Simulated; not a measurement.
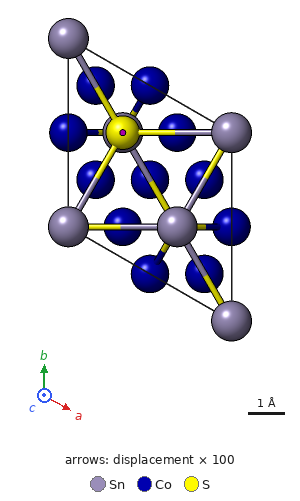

This is a relaxation of solid Co₃Sn₂S₂ (set up in R-3m). The starting structure is drawn; purple arrows show the displacements (the part carried along by the change of the cell is left out), magnified 100 times.

Style: ball-and-stick. Shown: the conventional cell (3 times the calculation's cell), along the c axis. Lengths and directions refer to the drawn axes.

The run lets cell and atoms move.

Method: Kohn-Sham DFT of a periodic cell, PBEsol, built-in PAW.

Input
```yaml
crystal:
  lattice:
    - [2.678695, 1.5465452793, 4.3758]
    - [-2.678695, 1.5465452793, 4.3758]
    - [0.0, -3.0930905587, 4.3758]
  atoms:
    - { symbol: Sn, position: [0.0, 0.0, 0.0] }
    - { symbol: Sn, position: [0.5, 0.5, 0.5] }
    - { symbol: Co, position: [0.0, 0.5, 0.0], spin: 2.0 }
    - { symbol: Co, position: [0.5, 0.0, 0.0], spin: 2.0 }
    - { symbol: Co, position: [0.0, 0.0, 0.5], spin: 2.0 }
    - { symbol: S, position: [0.717, 0.717, 0.717] }
    - { symbol: S, position: [0.283, 0.283, 0.283] }
hamiltonian:
  xc: pbesol
  pseudopotentials: { kind: paw }
magnetization:
  spin_polarized: true
kpoints:
  mp_grid: { grid: [6, 6, 6] }
scf:
  occupations: { method: fermi_dirac, width: 0.05 }
output:
  forces: true
  stress: true
  eigenvalues: true
relax:
  f_tol: 0.01
  max_steps: 40
  cell: { stress_tol: 0.05 }
```

Run as
```bash
dft run input.yaml --threads 4 --pin off --max-ram 11264MiB --backend cpu --events-out ev --progress --plain --runs-dir out
```

Atoms of which element are displaced furthest, and by how much?

Sulfur: up to 0.016 Å, against 0.000 Å for tin.

What happened in the run?

Over 4 accepted moves (5 points after the start) the energy falls by 11.5 meV per atom. The largest force component goes from 0.75 to 0.0055 eV/Å. Pressure: −5.42 GPa at the start and 0.00 GPa at the end. The SCF was repeated once at an unchanged geometry on a basis and grid sized afresh for the cell, which shifted the energy by 0.3 meV per atom at most. The largest moves relative to the cell, 0.016 Å, are those of S atoms. Sn and Co stay in place. The volume changes by −3.6 %, with a = b 5.357 → 5.291 Å (−1.2 %), c 13.127 → 12.981 Å (−1.1 %). Some distances before and after: Co–S 2.173 → 2.136 Å, S–Sn 3.163 → 3.127 Å, Co–Sn 2.679 → 2.645 Å, S–Sn 2.849 → 2.833 Å. The space group stays R-3m (No. 166). Cost: 57 s on 4 threads of AMD EPYC 7R43 64-Core Processor (Zen 3) (shared host), peak memory 0.76 GiB.
